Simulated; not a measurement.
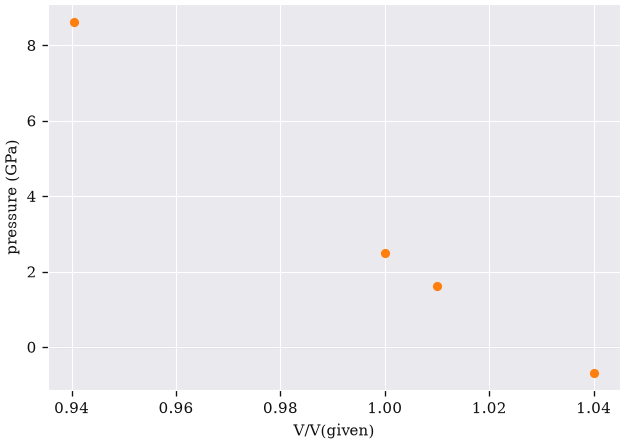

The picture above shows the pressure against V/V(given) for GaP, space group F-43m (No. 216).

The given structure:
```yaml
crystal:
  lattice:
    - [0.00000, 2.72525, 2.72525]
    - [2.72525, 0.00000, 2.72525]
    - [2.72525, 2.72525, 0.00000]
  atoms:
    - { symbol: Ga, position: [0.00000, 0.00000, 0.00000] }
    - { symbol: P, position: [0.75000, 0.75000, 0.75000] }
```

Computed with an electronic-structure code: periodic Kohn-Sham DFT of a crystal at fixed atoms, scaled to the stated factor times the given cell; pressure positive in compression. Level: PBE.

method all-electron PAW; relativity scalar; k mesh 10×10×10; occupations Fermi–Dirac; smearing width 0.05 eV; nucleus Gaussian.

V(given) is 20.24 Å³/atom.

The points at V/V(given) 0.980 and 0.990 are left out of the plot. What values does the calculation give there?

```tsv
V/V(given)	pressure (GPa)
0.980	4.334
0.990	3.384
```

Timing: 6 timed runs behind this (inputs of 2 atoms) needed 5.2 to 9 s of wall time each (median 5.4 s), on one thread of Intel Xeon Platinum 8488C (Sapphire Rapids). The hosts were shared, so the times are rough. The program was a development build.
